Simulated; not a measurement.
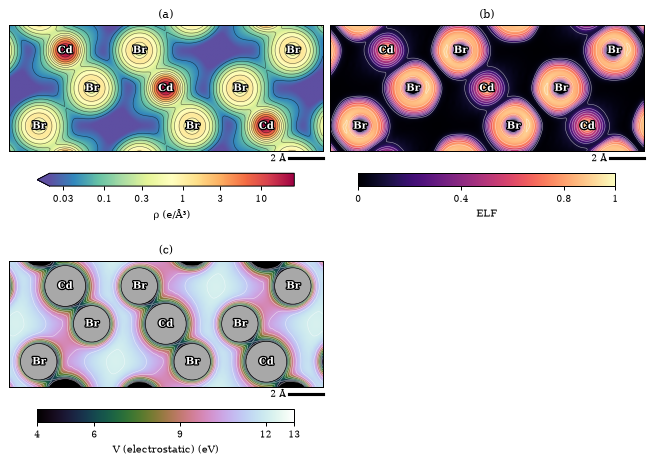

CdBr2. (a) valence electron density; (b) electron localisation function; (c) electrostatic potential (local pseudopotential plus Hartree) felt by an electron on the (110) plane of the conventional cell. Grey discs cover the atomic cores in the potential map.

Space group R-3m; computed pressure about 4 GPa in this cell.

The calculation used DFT, r2SCAN, PAW with the program's default frozen-core files, scalar-relativistic; relaxation of cell and atoms.

In a PAW calculation such maps are meaningful between the atoms, not at the nuclei.

Question: What does the map show?

Answer:
- Atoms in the plane: Cd and Br.
- Cd–Br (2.74 Å): ρ at the midpoint is about 0.3 e/Å³; the ELF is about 0.30 at the midpoint and 0.10 at its lowest between the atoms; no shared electron pair shows on this line.
- Between the atoms the lowest density in this plane is 0.007 e/Å³.
- The ELF also peaks beside Br, away from the bonds: lone-pair regions.
- The features right at Cd lie inside the PAW spheres, where the map follows smoothed inner orbitals and isn't to be read closely.
- Outside the cores the potential energy rises away from the atoms and is highest about 2.6 Å from the nearest atoms; its zero is arbitrary.

Question: Metal or insulator at this level of theory?

Answer: It is gapped, with a Kohn–Sham gap of 3.4 eV on the k-point mesh (the band edges may lie off the mesh, which would make the gap smaller).

Time and hardware: the r2SCAN relaxation behind this (3 atoms in its input) took 66 s of wall time on one thread of Arm Neoverse V1, with a peak memory of 0.6 GiB. The command was `dft run input.yaml --threads 1 --pin off --max-ram 3072MiB --backend cpu --events-out ev --progress --plain --runs-dir out`. The host was shared, so the time is rough. The program was a development build.
